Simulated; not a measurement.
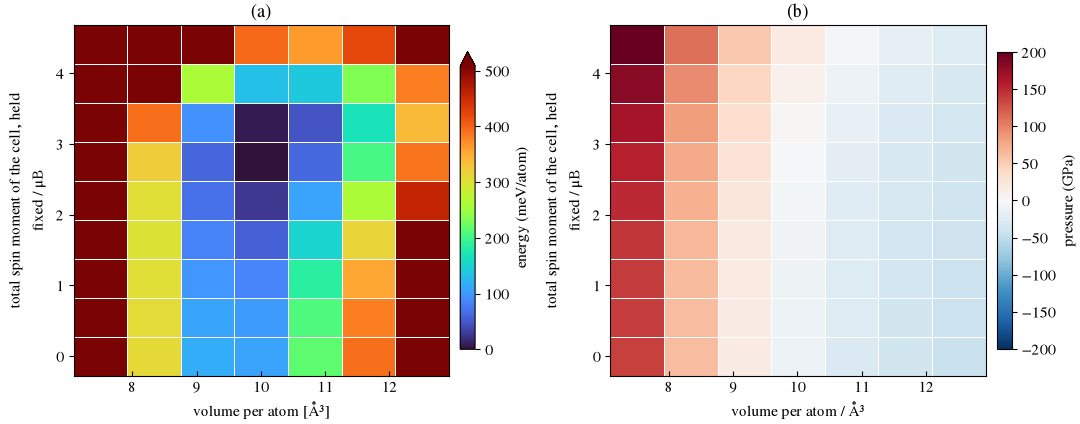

Co (P6_3/mmc, No. 194; 2 atoms in the cell). The energy is mapped over volume and a fixed ferromagnetic moment. The first coordinate is: volume per atom; the second: total spin moment of the cell, held fixed. Nothing is relaxed (shape and fractional coordinates fixed). Grid: 7 × 9 points. Points are written as (first, second). All energies are given in meV/atom relative to the lowest grid point. The moment is held fixed and parallel; antiferromagnetic orders weren't tried. The electronic state followed may not be the lowest one. Method: DFT LDA, scalar-relativistic, plane waves, PAW. Settings: cutoff 520 eV, k-mesh 24×24×12 in the order of the run's cell vectors, gaussian smearing 0.15 eV.

Panel (a) is the energy and panel (b) the computed pressure on the same grid.

Drawn: one coloured cell a grid point, one colour for all values above the top of the scale.

How does the pressure vary over the map, and what is it at the lowest grid point?

Answer. It runs from −44 GPa at (12.51 Å³, 0.00 μB) to 201 GPa at (7.50 Å³, 4.40 μB). At the lowest grid point, (10.01 Å³, 2.75 μB), it is −2 GPa. The pressure is minus the slope of the energy with volume, so it vanishes at the true minimum, which need not be a grid point.

```tsv
second ↓, first →	7.50	8.34	9.17	10.01	10.84	11.68	12.51
4.40	201	110	54	19	−4	−18	−27
3.85	181	95	43	10	−11	−24	−32
3.30	166	84	34	3	−17	−29	−36
2.75	156	76	28	−2	−21	−32	−39
2.20	149	71	24	−6	−24	−34	−41
1.65	144	67	20	−8	−26	−36	−42
1.10	140	64	18	−10	−27	−37	−43
0.55	138	62	17	−11	−28	−38	−44
0.00	138	62	16	−11	−28	−38	−44
```

PAW datasets: the set soft_1.

Time and hardware: the run behind this (2 atoms in its input) needed 33 min of wall time on 2 threads of Arm Neoverse N1. Command: `dft run input.yaml --threads 2 --pin off --max-ram 4096MiB --backend cpu --events-out ev --progress --plain --runs-dir out`. The host was shared with other jobs. The program was a development build.
